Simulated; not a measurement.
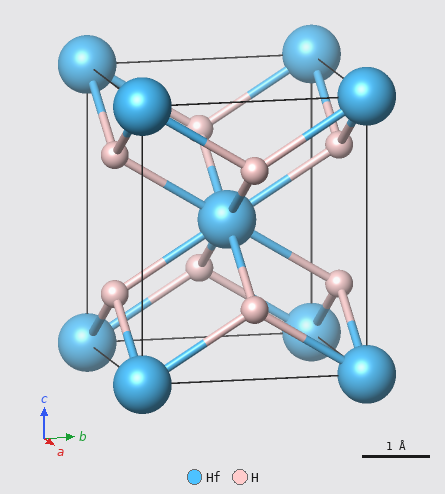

The figure gives a ball-and-stick picture of the atoms, viewed slightly off an axis. The frame is the conventional unit cell; atoms at its boundary are shown with their periodic copies.

Size of the cell: a = 3.468 Å, b = 3.468 Å, c = 4.250 Å, α = 90.00°, β = 90.00°, γ = 90.00°.

> Formula?

HfH2. The cell holds 2 Hf, 4 H, counting shared atoms by their share.

> Give the crystal system and centring.

Body-centred tetragonal.

> What space-group symmetry does the structure have?

I4/mmm (No. 139), with Hf on 2a and H on 4d.

> What lies around Hf?

Eight H in a distorted cubic arrangement at about 2.0 Å. Some metal-metal contacts may not be counted.

> In how many dimensions do the bonds extend?

The bonds build a three-dimensional framework.

Provenance: a structure as deposited in the Crystallography Open Database. It was relaxed with DFT PBE, scalar-relativistic, plane waves, PAW under a constraint or pressure on the cell, so some stress remains.

At this level of theory the cell isn't at rest (compressed, at 4 GPa), so its distances can differ from those at equilibrium, the more so the softer the solid.

Run time: the run behind this (3 atoms in its input) took 27 s of wall time on one thread (processor not recorded). The program was a development build.
